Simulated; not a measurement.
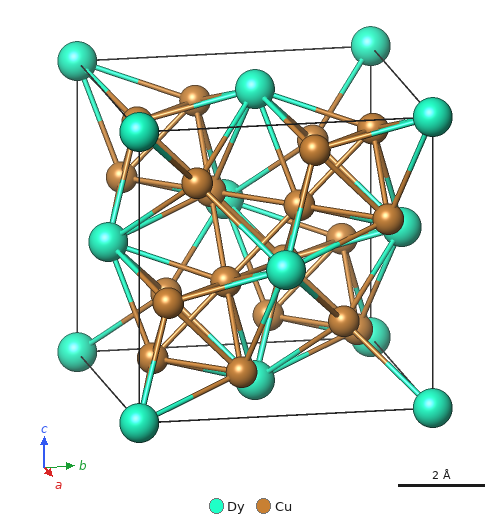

Figure: ball-and-stick view slightly off an axis. The conventional unit cell is outlined; an atom on or near a face, edge or corner is repeated at each equivalent position.

The material is DyCu₅. The atoms follow space group F-43m (No. 216); the Bravais lattice is face-centred cubic. One cell contains 4 Dy, 20 Cu, 24 atoms in all. The neighbours of Dy are 16 Cu at about 2.9 to 3.0 Å. The bonds build a three-dimensional framework.

Provenance: a structure as deposited in the Crystallography Open Database. Earlier steps of the study may have refined or changed the cell and positions. It went into a calculation with the program.

Cost: the run behind this (6 atoms in its input) took 7.5 min of wall time on 2 threads (processor not recorded). The program was a development build.
